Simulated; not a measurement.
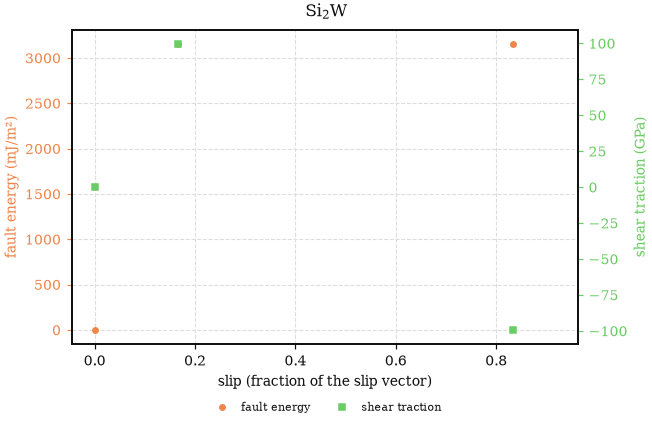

The figure shows the fault energy and shear traction against slip for Si₂W, space group I4/mmm (No. 139).

Structure:
```
CELL_PARAMETERS angstrom
-3.20250 0.00000 0.00000
0.00000 -3.20250 0.00000
0.00000 0.00000 15.63147
ATOMIC_POSITIONS crystal
Si 0.50000 0.50000 0.29225
Si 0.00000 0.00000 0.04225
Si 0.50000 0.50000 0.79225
Si 0.00000 0.00000 0.54225
Si 0.50000 0.50000 0.45775
Si 0.00000 0.00000 0.20775
Si 0.50000 0.50000 0.95775
Si 0.00000 0.00000 0.70775
W 0.00000 0.00000 0.87500
W 0.50000 0.50000 0.62500
W 0.00000 0.00000 0.37500
W 0.50000 0.50000 0.12500
```

How it was computed, with an electronic-structure code: rigid slide of a crystal across a plane by tilting cell vector c, one fault a cell, unrelaxed, by plane-wave density functional theory with PAW datasets, free energies less that of the undisturbed cell; scalar-relativistic. Level: PBEsol, no spin polarisation.

wave cutoff 420 eV; k mesh 15×15×3; occupations Gaussian; smearing width 0.15 eV; k shift (0, 0, 0) (mesh steps); start relaxed; height of the cut 0 (fraction of cell vector c); slip vector (1, -1) (multiples of cell vectors a and b).

The points at slip 0.6667, 0.75, 0.8333 and 0.9167 follow from computed ones by symmetry.

The points at slip 0.0833, 0.2500, 0.3333, 0.6667, 0.7500 and 0.9167 are left out of the plot. What values does the calculation give there?

| slip (fraction of the slip vector) | fault energy (mJ/m²) | shear traction (GPa) |
| --- | --- | --- |
| 0.0833 | 671.5 | 38 |
| 0.2500 | 8530.3 | 187 |
| 0.3333 | 17976.3 | 311 |
| 0.6667 | 17976.3 | −311 |
| 0.7500 | 8530.3 | −187 |
| 0.9167 | 671.5 | −38 |

Note: atoms far too close at some points of the scan.

Cost: 5 of the runs behind this (PBEsol single point; inputs of 12 atoms) took 24 to 51 s of wall time each (median 50 s), on 2 threads of Arm Neoverse V2. Launch command: `dft run input.yaml --threads 2 --pin off --max-ram 5120MiB --backend cpu --events-out ev --progress --plain --runs-dir out`. The hosts were shared with other jobs. The program was a development build.
